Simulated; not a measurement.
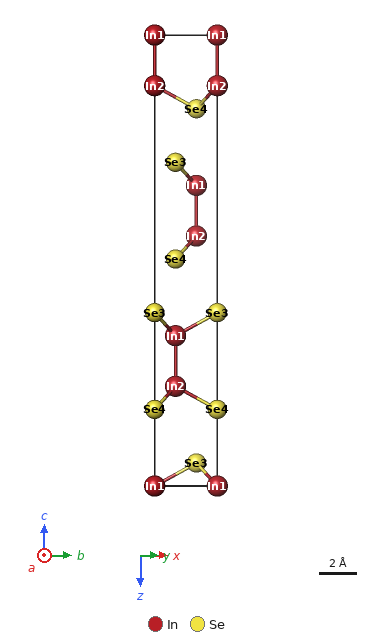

Solid InSe (R3m): the ratio of the cell's length along z to its lengths across, counted as 1 for the reference, is changed at fixed volume (a c/a path), with the atoms kept at their fractional coordinates. x, y and z are the Cartesian axes of the input. The picture shows the reference cell. A ball-and-stick model of the conventional cell (3 times the calculation's cell), seen along the a axis. Lengths and directions refer to the drawn axes.

All numbers below come from an electronic-structure code, DFT PBEsol, scalar-relativistic, plane waves, PAW. (plane-wave cutoff 420 eV; k-point mesh 12 × 12 × 12; occupations gaussian; smearing width 0.03 eV; no spin polarisation). Energies (free energies at the smearing named) are counted from the cell as listed in its source, which wasn't relaxed.

Input file:
```yaml
crystal:
  lattice:
    - [1.9999996503, 1.1547003365, 8.31667]
    - [-1.9999996503, 1.1547003365, 8.31667]
    - [0.0, -2.309400673, 8.31667]
  atoms:
    - { symbol: In, position: [0.0, 0.0, 0.0] }
    - { symbol: In, position: [0.1122, 0.1122, 0.1122] }
    - { symbol: Se, position: [0.6155, 0.6155, 0.6155] }
    - { symbol: Se, position: [0.83, 0.83, 0.83] }
basis:
  ecutwfc: 420
kpoints:
  mp_grid: { grid: [12, 12, 12] }
hamiltonian:
  xc: pbesol
scf:
  occupations: { method: gaussian, width: 0.03 }
output:
  forces: true
  stress: true
  eigenvalues: true
  write_density: true
  write_potential: true
  elf: true
  volumetric_format: npy
```

Launched with:
```bash
dft run input.yaml --threads 1 --pin off --max-ram 2560MiB --backend cpu --events-out ev --progress --plain --runs-dir out
```

Q: What energies does the calculation give (the relative ratio: 0.80, 0.85, 0.92, 0.96, 1.00, 1.05, 1.10, 1.20, 1.30)?

A:
```csv
axial ratio over its reference value,ΔE (meV/atom)
0.80,208.7
0.85,102.7
0.92,22.9
0.96,4.0
1.00,0.0
1.05,12.2
1.10,39.9
1.20,131.4
1.30,259.1
```

The lowest computed point lies at the relative ratio 1.00 (0.0 meV/atom). At the ends of the scan the energy is 208.7 meV/atom (0.80) and 259.1 meV/atom (1.30). The distortion keeps the space group R3m. At the relative ratio 1.30 the cell of the drawing goes a 4.000 → 3.665 Å, b 4.000 → 3.665 Å, c 24.950 → 29.719 Å.

Time and hardware: 8 of the runs behind this (PBEsol single point; inputs of 4 atoms) took 27 to 33 s of wall time each (median 31 s), on one thread of Intel Xeon 6975P-C (Granite Rapids). The hosts were shared, and the program was a development build.
